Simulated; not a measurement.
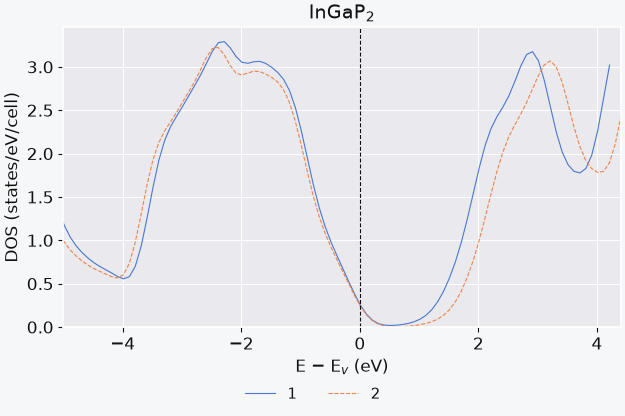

Total densities of states of InGaP$_{2}$, space group R3m, 4 atoms in the primitive cell (a = 4.055 Å, c = 19.903 Å (hexagonal axes)), by two methods on the same cell. The DOS curves are built from the levels of the k mesh with Gaussians 0.55 eV wide, which also blur the band edges; ripples of that width can come from the mesh. Each is counted from its own valence-band top.

Q: Which curve is which? The methods: r2SCAN, PBE.

A: 1 is PBE; 2 is r2SCAN. PBE gives a gap of 0.55 eV and r2SCAN gives a gap of 0.95 eV.

Settings. PBE: all-electron LAPW, no spin polarisation, no spin-orbit coupling, 8×8×8 k mesh, Fermi-Dirac smearing of 0.05 eV. r2SCAN: all-electron LAPW, no spin polarisation, no spin-orbit coupling, 8×8×8 k mesh, Fermi-Dirac smearing of 0.05 eV.

Gaps are the smallest over all k points computed. Spin-orbit coupling is left out, which matters for In. LDA, GGA and most meta-GGA functionals understate gaps. The cell comes from a database of computed structures, and whether it is the stable form of this composition wasn't checked.

Wall time of the runs with 4 atoms in the input: PBE band structure, 61 s; r2SCAN band structure, 61 s. They ran on 2 threads of Intel Xeon at 2.7 GHz. This isn't a like-for-like benchmark. The hosts were shared, and the program was a development build.
